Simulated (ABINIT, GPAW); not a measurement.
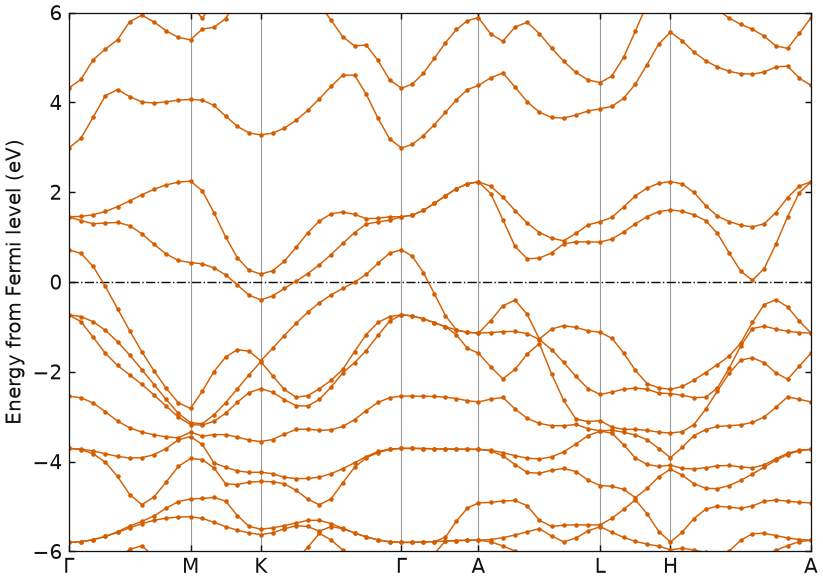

Band structure. Energies are counted from the Fermi level. The path runs straight from each named point to the next.

### Which system does the plot belong to?
A. TePtSe, space group P3m1, 3 atoms in the cell (a = 3.908 Å, c = 5.342 Å (hexagonal axes)); PBEsol
B. MnSi, space group P2_13, 8 atoms in the cell (cubic a = 4.548 Å); r2SCAN
C. MoTe2, space group P6_3/mmc (No. 194), 6 atoms in the cell (a = 3.518 Å, c = 13.974 Å (hexagonal axes)); PBEsol+U

A. A metal: bands cross the Fermi level along this path. At K the nearest levels lie 0.40 eV below and 0.18 eV above the Fermi level. A hexagonal (primitive) lattice: the path Γ–M–K–Γ–A–L–H–A runs through the special points of its Brillouin zone.

ABINIT 10.8.3 (patched build); PBEsol, PseudoDojo NC SR PBEsol v0.4.1 standard, no spin polarisation, no spin-orbit coupling, 8×8×5 k mesh, 1170 eV cutoff, Fermi-Dirac smearing of 0.05 eV.

Spin-orbit coupling is left out, which matters for Pt, Te and Se. The cell comes from a database of computed structures, and whether it is the stable form of this composition wasn't checked. Bands are joined in order of energy, so crossings between the computed points show as kinks or gaps.

Run times: 3 timed runs behind this (inputs of 3 to 8 atoms) took 3.2 to 23 min of wall time each, on one thread of various Intel Xeon processors. The hosts were shared, so the times are rough.
